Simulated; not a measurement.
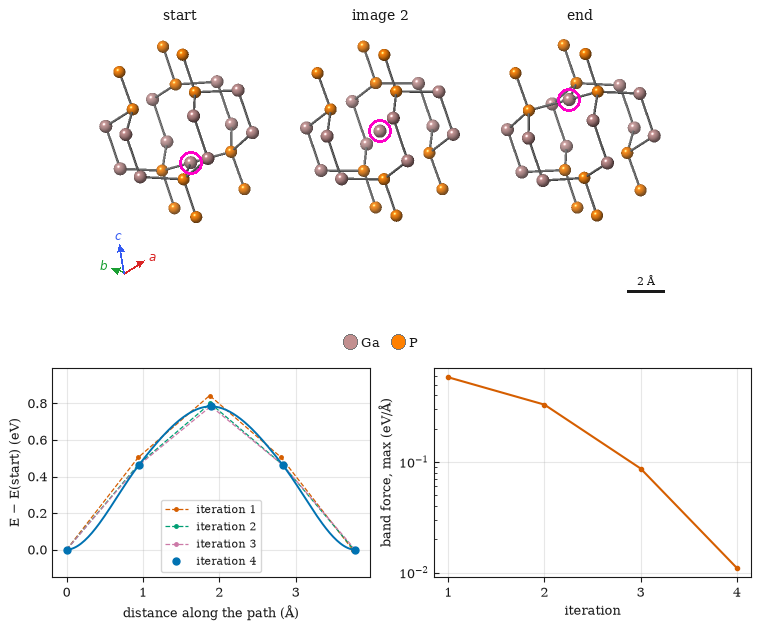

A search for the minimum-energy path of a defect cell of composition Ga7P8 with a Ga vacancy (15 atoms in the cell) by the nudged elastic band. Images are numbered from 0 (start) to 4 (end). The plot follows the band through its iterations. The picture is a ball-and-stick view of the atoms within 4.9 Å of the middle of the path, seen slightly off an axis. The moving atom is ringed, with any periodic copies. Bonds to atoms that aren't drawn are left out.

Level of theory: DFT PBE, scalar-relativistic, plane waves, PAW. Run with plane-wave cutoff 420 eV; k-point mesh 6 × 6 × 4; Gaussian smearing 0.05 eV; 3 movable images; no climbing image; force threshold 0.05 eV/Å; iteration limit 60.

### Judge this run.

The run is converged, with reservations. The band converged in 4 iterations. The largest component of the band force went from 0.58 to 0.011 eV/Å. No image climbed, so unless symmetry puts the highest image on the saddle point, the true maximum along this path can be higher. The first iteration put the highest image at 0.84 eV. The barrier is about 0.78 eV in both directions, with image 2 at the top; the ends have the same energy.

Limits of the set-up: the periodic images lie only 7.8 Å apart, so the values are limited by the cell's size.

The PBE path search behind this (15 atoms in its input) took 19 min (wall time) on 4 threads of Arm Neoverse V1, with a peak memory of 5.2 GiB. The command was `dft run input.yaml --threads 4 --pin off --max-ram 9216MiB --backend cpu --events-out ev --progress --plain --runs-dir out`. The host was shared with other jobs. The program was a development build.
